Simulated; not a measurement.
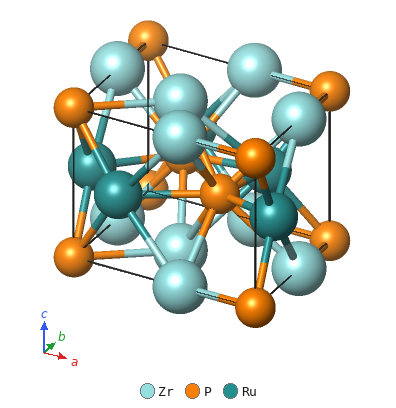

We look at a ball-and-stick model of the crystal slightly off an axis. The wireframe shows the conventional unit cell. Cell: a = 6.47 Å, b = 6.47 Å, c = 3.81 Å, α = 90.00°, β = 90.00°, γ = 120.00°.

Starting structure: a structure listed in the Materials Project. Earlier steps of the study may have refined or changed the cell and positions. The program was used for an electronic-structure calculation on it.

Notes on the structure:

The solid is ZrPRu. The structure has P-62m (No. 189) symmetry and a primitive hexagonal lattice. In the cell are 3 Zr, 3 P, 3 Ru, which makes 3 formula units.

All computed values are from the program, DFT PBE, scalar-relativistic, plane waves, PAW. Settings: E_cut = 420 eV, k-point mesh 6×6×10, Gaussian smearing of 0.1 eV, no spin polarisation.

Classify it as metallic or gapped, with the value.

No gap: in this calculation bands cross the Fermi level.

How charged are the atoms, by the Bader scheme?

Zr +1.55 e; P -1.28 to -0.72 e; Ru -0.46 e.

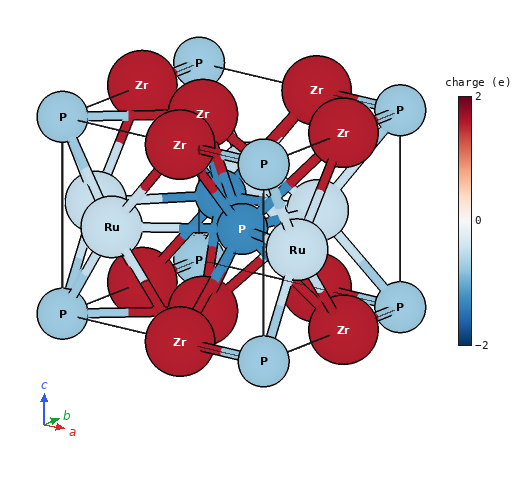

The atoms coloured by those charges. The run's cell of 9 atoms is drawn.

Is this the optimised geometry for these settings?

Yes. All forces vanish to within 0.01 eV/Å. The pressure is 0.0 GPa, close to zero.

Run time: the PBE single point behind this (9 atoms in its input) took 2.9 min of wall time on 2 threads of Arm Neoverse V1, with a peak memory of 0.98 GiB. Launch command: `dft run input.yaml --threads 2 --pin off --max-ram 5120MiB --backend cpu --events-out ev --progress --plain --runs-dir out`. The host was shared, and the program was a development build.
